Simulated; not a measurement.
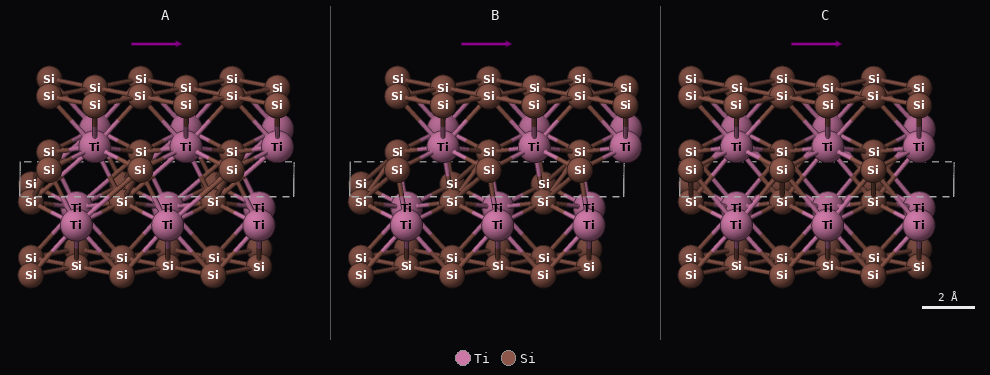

Crystalline TiSi$_{2}$ (Cmcm): the crystal above a cut along the (0 −1 0) plane of the conventional cell (between a plane of Si below and one of Si above, 1.60 Å apart) is slid rigidly by fractions of an in-plane lattice vector 3.52 Å long (a generalised stacking fault). One cut stands in each cell, which starts 13.3 Å high; nothing is relaxed, and the dashed outline marks the cut, the arrow on top the direction of slip. The picture is a ball-and-stick view of the layers on both sides of the cut, seen from the side, nearly along the cut plane.

The calculation used DFT PBEsol, scalar-relativistic, plane waves, PAW. Settings: plane-wave cutoff 420 eV; k-point mesh 13 × 13 × 4; occupations gaussian; smearing width 0.15 eV; no spin polarisation. Energies (free energies at the smearing named) are counted from the relaxed crystal.

**Order these geometries by energy, lowest first.**

Lowest first: C (the slip 0.00, 0 mJ/m²), A (the slip 0.20, 1168 mJ/m²), B (the slip 0.40, 3748 mJ/m²). Over the whole scan: the curve starts and ends at zero, since a full lattice vector restores the crystal. Its highest computed point is 3748 mJ/m² at slip 0.40 and 0.60. The points are too sparse to place its extrema closely. Relaxation across the fault would lower the values.

Time and hardware: 5 of the runs behind this (PBEsol single point; inputs of 12 atoms) needed 32 to 44 s of wall time each (median 42 s), on 2 threads of Arm Neoverse V2. Launch command: `dft run input.yaml --threads 2 --pin off --max-ram 5120MiB --backend cpu --events-out ev --progress --plain --runs-dir out`. The hosts were shared with other jobs. The program was a development build.
